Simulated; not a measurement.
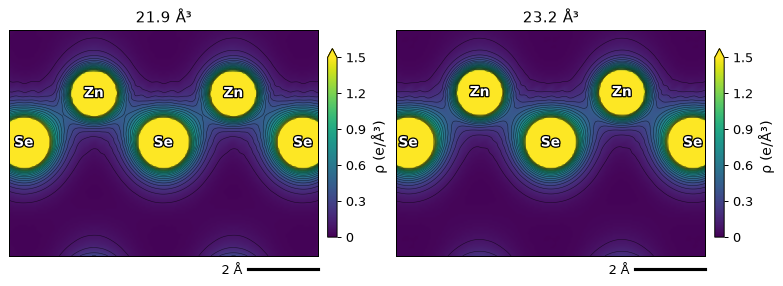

ZnSe. The valence electron density of cells scaled evenly to different volumes (given per atom above each panel), on the (011̄) plane of each (indices in the axes of the cell below), at one length scale and on one colour scale.

Level of theory: Kohn-Sham DFT of a periodic cell, wPBEh, built-in PAW.

Core electrons are frozen (PAW), and the valence fields are smoothed inside the atomic spheres.

The largest cell:

```cif
data_structure
_symmetry_space_group_name_H-M 'P 1'
_symmetry_Int_Tables_number 1
_cell_length_a 4.0341
_cell_length_b 4.0341
_cell_length_c 4.0341
_cell_angle_alpha 60.000
_cell_angle_beta 60.000
_cell_angle_gamma 60.000
_cell_volume 46.42
loop_
_atom_site_label
_atom_site_type_symbol
_atom_site_fract_x
_atom_site_fract_y
_atom_site_fract_z
_atom_site_occupancy
Se1 Se 0.75000 0.75000 0.75000 1
Zn1 Zn 0.00000 0.00000 0.00000 1
```

| volume (Å³/atom) | Zn–Se contact in the plane (Å) | ρ at its midpoint (e/Å³) | pressure (GPa) | gap on the mesh (eV) | 
| --- | --- | --- | --- | --- |
| 21.85 | 2.421 | 0.493 | 4.5 | 2.50 | 
| 22.30 | 2.438 | ? | ? | ? | 
| 23.21 | 2.470 | 0.454 | 0.1 | 2.21 | 

What values belong in the row with question marks?

Answer. Over the known rows ln ρ falls by 1.68 per Å of Zn–Se distance (the line through the two), which gives 0.479 e/Å³ at 2.438 Å; the calculation gives 0.479 e/Å³. For the pressure, a straight line in volume between the neighbouring rows gives 3.0 GPa; the calculation gives 2.8. For the gap on the mesh, a straight line in volume between the neighbouring rows gives 2.40 eV; the calculation gives 2.40.

Cost: of two of the runs behind this (wPBEh single point; inputs of 2 atoms), the shorter needed 32 s of wall time and the longer 39 s, on 2 threads of AMD EPYC 7571. Launch command: `dft run input.yaml --threads 2 --pin off --max-ram 5632MiB --backend cpu --events-out ev --progress --plain --runs-dir out`. The hosts were shared, so the times are rough. The program was a development build.
